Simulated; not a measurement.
## Electronic structure of SiO₂ in real space

Input

```
crystal:
  lattice:
    - [4.0465328267, 0.0, 0.0]
    - [0.0, 4.9993496068, 0.0]
    - [0.0, 0.0, 4.4623681288]
  atoms:
    - { symbol: Si, position: [0.5, 0.3477316206, 0.75] }
    - { symbol: Si, position: [0.0, 0.1522683794, 0.25] }
    - { symbol: Si, position: [0.5, 0.6522683794, 0.25] }
    - { symbol: Si, position: [0.0, 0.8477316206, 0.75] }
    - { symbol: O, position: [0.2682167157, 0.6171581592, 0.5804177718] }
    - { symbol: O, position: [0.7682167157, 0.8828418408, 0.4195822282] }
    - { symbol: O, position: [0.2317832843, 0.8828418408, 0.0804177718] }
    - { symbol: O, position: [0.7317832843, 0.6171581592, 0.9195822282] }
    - { symbol: O, position: [0.2682167157, 0.3828418408, 0.0804177718] }
    - { symbol: O, position: [0.7682167157, 0.1171581592, 0.9195822282] }
    - { symbol: O, position: [0.2317832843, 0.1171581592, 0.5804177718] }
    - { symbol: O, position: [0.7317832843, 0.3828418408, 0.4195822282] }
basis:
  ecutwfc: 420
kpoints:
  mp_grid: { grid: [6, 6, 6] }
hamiltonian:
  xc: lda
scf:
  occupations: { method: gaussian, width: 0.02 }
output:
  forces: true
  stress: true
  eigenvalues: true
  write_density: true
  write_potential: true
  elf: true
  volumetric_format: npy
relax:
  adjacent_minimum: "off"
  f_tol: 0.005
  max_steps: 80
  cell: { stress_tol: 0.05 }
```

Command:

```sh
dft run input.yaml --threads 2 --pin off --max-ram 5120MiB --backend cpu --events-out ev --progress --plain --runs-dir out
```

Below, planes, directions and counts refer to the conventional cell (a = 4.05 Å, b = 5.00 Å, c = 4.46 Å, α = 90.00°, β = 90.00°, γ = 90.00°).

Space group Pbcn; a structure from a database of computed crystals, not necessarily the ambient phase.

Method: DFT LDA, scalar-relativistic, plane waves, PAW.

Core electrons are frozen (PAW), and the valence fields are smoothed inside the atomic spheres.

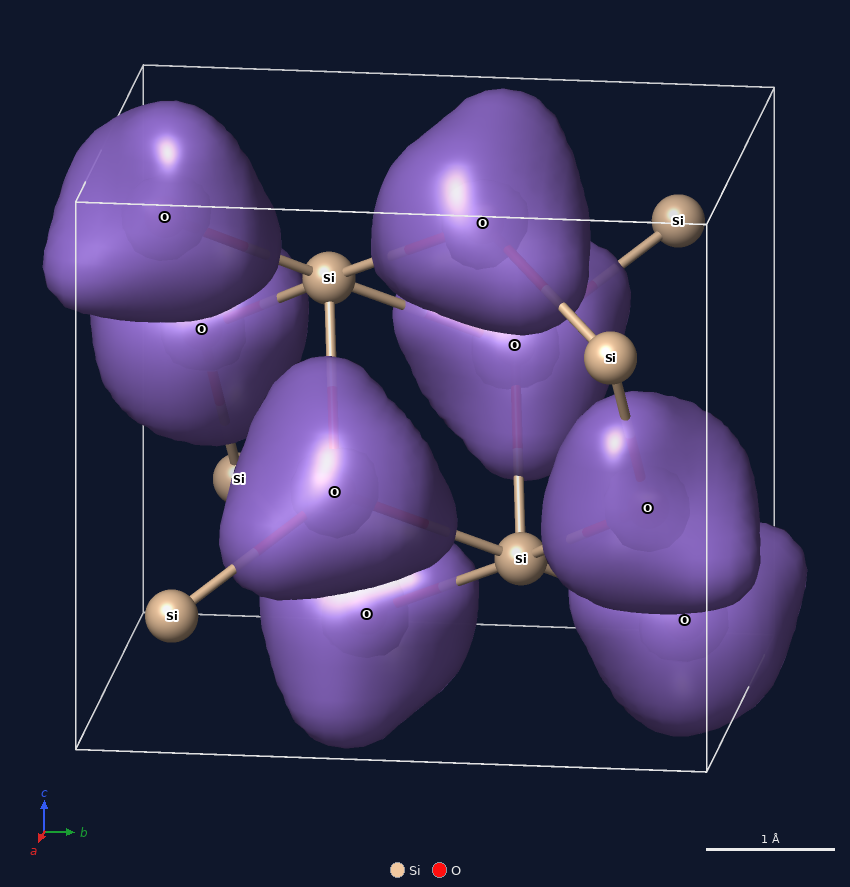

Figure 1. Isosurface of the ELF at 0.65 (purple), seen at an oblique angle. Only the valence region is drawn (cores and ρ < 0.01 e/Å³ removed). Sticks mark near contacts.

### What do the ELF domains correspond to?

The ELF exceeds this value in eight regions on O in which the atom's valence shell and bonds are merged, counted in one cell of 12 atoms. Any copies at cell faces, edges or corners count once. Profiles from the grid: Si–O (1.75 Å): the ELF peaks at about 0.85 between the atoms. Si–O (1.81 Å): the ELF peaks at about 0.85 between the atoms.

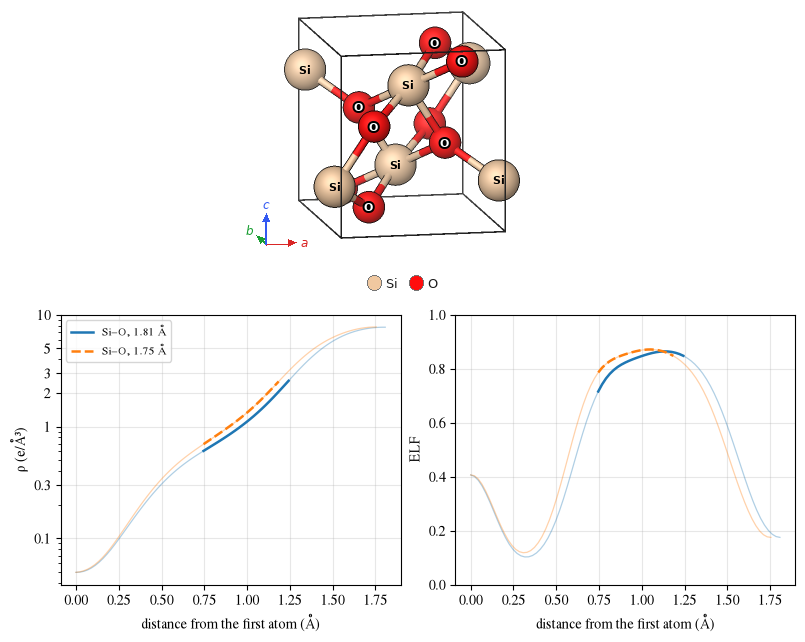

Figure 2. Valence pseudo-density and electron localisation function along straight lines between neighbouring atoms. Thin, pale parts lie inside the atomic spheres. The structure is drawn too.

### What can be read from the curves?

Si–O (1.81 Å): ρ at the midpoint is about 0.86 e/Å³; the ELF peaks at about 0.85 between the atoms.
Si–O (1.75 Å): ρ is about 0.96 e/Å³ halfway; the ELF peaks at about 0.85 between the atoms.

### Does the calculation make it a metal, or give it a gap?

It is gapped, with a Kohn–Sham gap of 6.1 eV on the k-point mesh, an upper bound to the gap of this method.

The LDA cell relaxation behind this (12 atoms in its input) took 16 s of wall time on 2 threads of Arm Neoverse V2, with a peak memory of 0.47 GiB. The host was shared, and the program was a development build.
